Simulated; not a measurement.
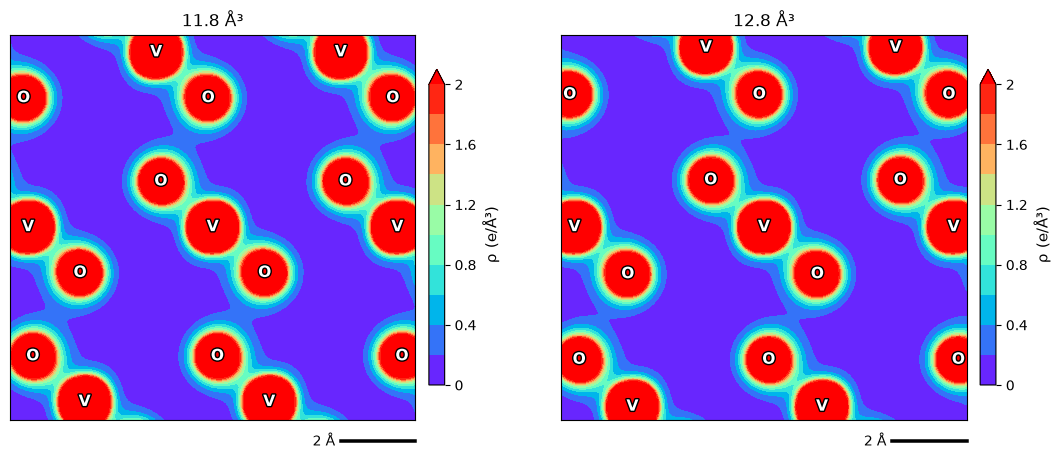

VO$_{2}$. The valence pseudo-density of cells scaled evenly to different volumes (given per atom above each panel), on the (11̄0) plane of each (indices in the axes of the cell below), at one length scale and on one colour scale.

A structure from a database of computed crystals, not necessarily the ambient phase; spin-polarised.

Level of theory: Kohn-Sham DFT of a periodic cell, PBE with D4, built-in PAW.

In a PAW calculation such maps are meaningful between the atoms, not at the nuclei.

The largest cell:

```
CELL_PARAMETERS angstrom
2.54513 -1.55378 0.00000
2.54513 1.55378 0.00000
-1.57334 0.00000 4.86644
ATOMIC_POSITIONS crystal
V 0.00000 0.00000 0.00000
O 0.26167 0.26167 0.79892
O 0.73833 0.73833 0.20108
```

| volume (Å³/atom) | V–O contact in the plane (Å) | ρ at its midpoint (e/Å³) | pressure (GPa) | largest moment (μB) | 
| --- | --- | --- | --- | --- |
| 11.84 | 1.866 | 0.902 | −3.0 | 0.80 | 
| 12.09 | 1.879 | ? | ? | ? | 
| 12.83 | 1.917 | 0.802 | −15.2 | 0.84 | 

Estimate the missing row, and compare with the calculation.

Over the known rows ln ρ falls by 2.30 per Å of V–O distance (the line through the two), which gives 0.875 e/Å³ at 1.879 Å; the calculation gives 0.875 e/Å³. For the pressure, a straight line in volume between the neighbouring rows gives −6.1 GPa; the calculation gives −6.6, lower because pressure rises ever faster on compression. For the largest moment, a straight line in volume between the neighbouring rows gives 0.81 μB; the calculation gives 0.81.

Cost: 3 timed runs behind this (PBE+D4 single point; inputs of 3 atoms) took 8.9 to 9.6 s of wall time each, on 2 threads of Arm Neoverse V2. Launch command: `dft run input.yaml --threads 2 --pin off --max-ram 5120MiB --backend cpu --events-out ev --progress --plain --runs-dir out`. The hosts were shared, so the times are rough. The program was a development build.
